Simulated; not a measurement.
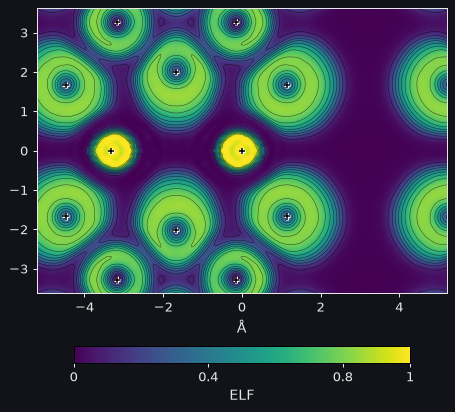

The ELF on a plane through atoms (crosses mark nuclei in the plane).

Computed with DFT r2SCAN, scalar-relativistic, plane waves, PAW.

Candidates:
A. Sn, a = 5.59 Å, b = 5.59 Å, c = 3.28 Å, α = 90.00°, β = 90.00°, γ = 90.00°. Space group I4₁/amd; a structure from a database of computed crystals, not necessarily the ambient phase; changed on purpose from its base cell (strain -0.050 along x and y, +0.025 along z, atoms carried along); computed pressure about 6 GPa in this cell.
B. LiNbO$_{3}$, a = 5.07 Å, b = 9.73 Å, c = 5.12 Å, α = 90.00°, β = 100.04°, γ = 90.00°. Space group C2/m; a structure from a database of computed crystals, not necessarily the ambient phase; changed on purpose from its base cell (volume × 1.03, shape and atoms relaxed).

Q: Which system is this?

A: Candidate B: LiNbO$_{3}$ on the (101̄) plane of the conventional cell, which holds Li, Nb and O. Li–O (2.03 Å): the ELF peaks at about 0.85 in the valence shell of O, 0.6 Å from its nucleus, and falls to about 0 next to Li (a closed-shell, largely ionic contact). Nb–O (2.07 Å): the ELF peaks at about 0.80 in the valence shell of O, 0.6 Å from its nucleus, and drops to about 0.20 between the two atoms: no localised pair shows between them.

Wall times: r2SCAN single point (2 atoms), 38 s on one thread; r2SCAN fixed-volume relaxation (10 atoms), 3.6 min on 2 threads. They ran on Intel Xeon Platinum 8375C (Ice Lake). Launch command of the longer: `dft run input.yaml --threads 2 --pin off --max-ram 5120MiB --backend cpu --events-out ev --progress --plain --runs-dir out`. This isn't a like-for-like benchmark. The hosts were shared, and the program was a development build.
